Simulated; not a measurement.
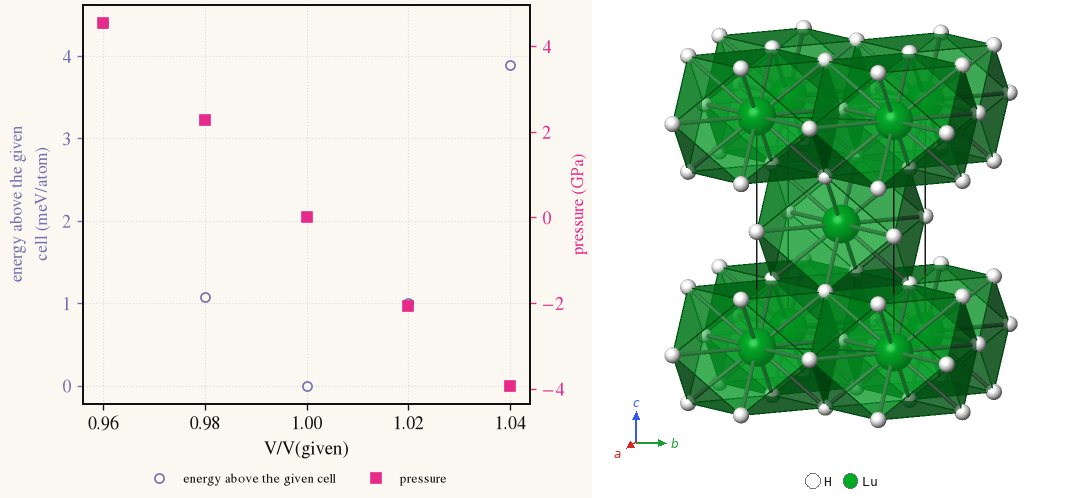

How it was computed, with an electronic-structure code: plane-wave density functional theory, PAW datasets, Gaussian smearing 0.05 eV: equation of state, the given zero-pressure cell scaled in volume with shape and atoms relaxed (as far as symmetry leaves them free). Level: r2SCAN with D3(BJ)-ATM, no spin polarisation. The state reached is without moments.

exact exchange fraction 0; fraction rule fixed; exchange screening 0 1/Å; wave cutoff 500 eV; k mesh 10×10×10.

Cell as given: a = 3.642 Å, b = 3.642 Å, c = 3.642 Å, α = 125.45°, β = 125.45°, γ = 80.79°; 4 atoms.

Energy above the given cell and pressure against V/V(given) for LuH₃, space group I4/mmm (No. 139). The conventional cell is drawn beside the plot.

V(given) is 7.72 Å³/atom.

The energy above the given cell is 4.40 meV/atom at V/V(given) 0.96 and 3.89 meV/atom at 1.04; the lowest computed point is at V/V(given) 1.00 (0.00 meV/atom), and no other minimum shows. The pressure falls from 4.54 GPa at V/V(given) 0.96 to −3.93 GPa at 1.04, and changes sign near 1.00. The bulk modulus is 107 GPa. The bulk modulus pressure slope is 3.25. The gap on the k mesh is 0.257 eV.

Caveats: a gap on the mesh alone may be smaller or close between its points; no spin-orbit coupling, which matters for these elements.

Timing: 5 of the runs behind this (inputs of 4 atoms) took 3.8 to 11 s of wall time each (median 5.1 s), on 4 threads of Intel Xeon Platinum 8488C (Sapphire Rapids). Launch command: `dft run input.yaml --threads 4 --pin off --max-ram 6144MiB --backend cpu --events-out ev --progress --plain --runs-dir out`. The hosts were shared with other jobs. The program was a development build.
